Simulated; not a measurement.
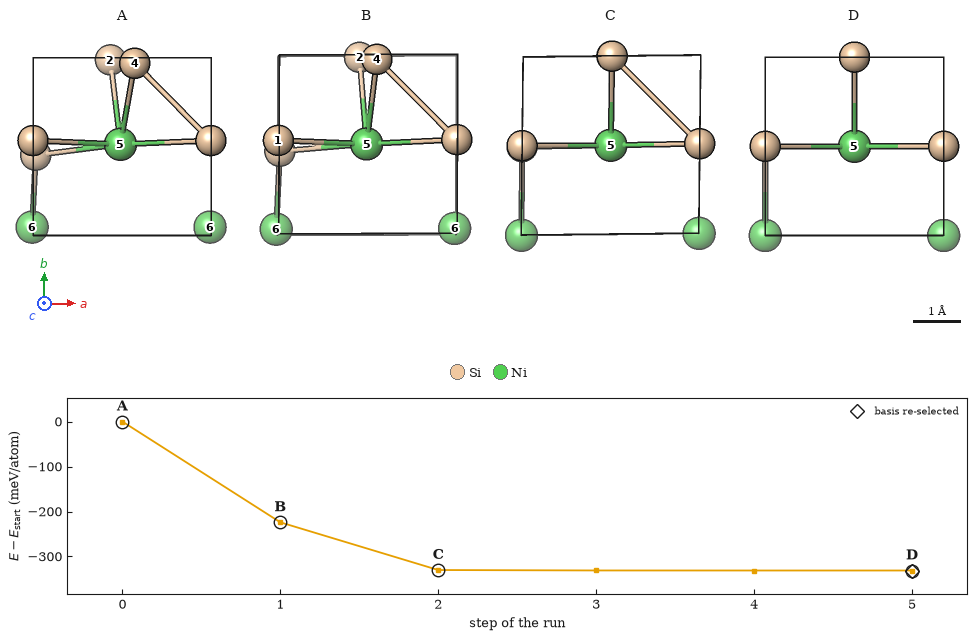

Frames of a relaxation of solid Si2Ni (set up in P1), marked on the history of the run. A ball-and-stick model of the cell of the calculation, seen along the c axis.

Case: all atoms moved at random, sigma 0.15 Å for each component; relaxed back.

Level of theory: DFT PBEsol, scalar-relativistic, plane waves, PAW. Settings: plane-wave cutoff 420 eV; k-point mesh 10 × 10 × 6; occupations gaussian; smearing width 0.15 eV; no spin polarisation; cell and atoms relaxed; force threshold 0.01 eV/Å; at most 80 steps.

> What happens along the run?

Over 4 accepted moves (5 points after the start) the energy falls by 331 meV per atom. Largest force component: 4 eV/Å at the start, 0.00034 eV/Å at the end. The pressure goes from 11.52 to 0.00 GPa. At 1 point the geometry stayed and the basis and grid were re-selected for the new cell (energy shift of less than 0.05 meV per atom at most each time). The largest move relative to the cell is that of a Si atom, 0.30 Å roughly along [−2 1 0]. Largest moves by element: Si 0.30 Å, Ni 0.19 Å. The volume changes by +0.1 %, with a = b 3.812 → 3.823 Å (+0.3 %), c 5.391 → 5.365 Å (−0.5 %). Among the contacts that change: Ni–Si 1.941 → 2.335 Å, Si–Si 2.326 → 2.702 Å, Si–Si 3.066 → 2.702 Å, Si–Si 2.387 → 2.702 Å. Among the angles between lasting bonds that change: Ni–Si–Ni 127.3° → 109.3°, Ni–Si–Ni 95.0° → 109.3°, Ni–Si–Ni 121.4° → 109.2°. Within 0.06 Å the space group is P1 at the start and Fm-3m at the end; at a tighter tolerance it can be lower. Energy changes below include the shifts from bases selected anew. From step 0 to 1: Si atoms move most (0.11 Å), volume +0.1 %, energy −224 meV per atom. From step 1 to 2: a Si atom moves most (0.20 Å), volume −0.5 %, energy −106 meV per atom. From step 2 to 5: volume +0.5 %, energy −1.1 meV per atom.

```csv
step,"E − E(0), meV/atom","largest force component, eV/Å","pressure, GPa","volume, Å³/atom",note
0,0.00,4.0086,11.52,13.059,
1,-224.07,1.9716,3.51,13.075,
2,-330.17,0.0845,0.77,13.007,
3,-331.12,0.0027,0.06,13.062,
4,-331.22,0.0003,0.00,13.067,
5,-331.23,0.0003,0.00,13.067,"same geometry, new basis"
```

Limits of the set-up: an element that often carries a moment was run without spin polarisation.

Run time: the PBEsol cell relaxation behind this (6 atoms in its input) needed 2.1 min on 2 threads of Intel Xeon 6975P-C (Granite Rapids), with a peak memory of 0.9 GiB. Launch command: `dft run input.yaml --threads 2 --pin off --max-ram 5120MiB --backend cpu --events-out ev --progress --plain --runs-dir out`. The host was shared, so the time is rough. The program was a development build.
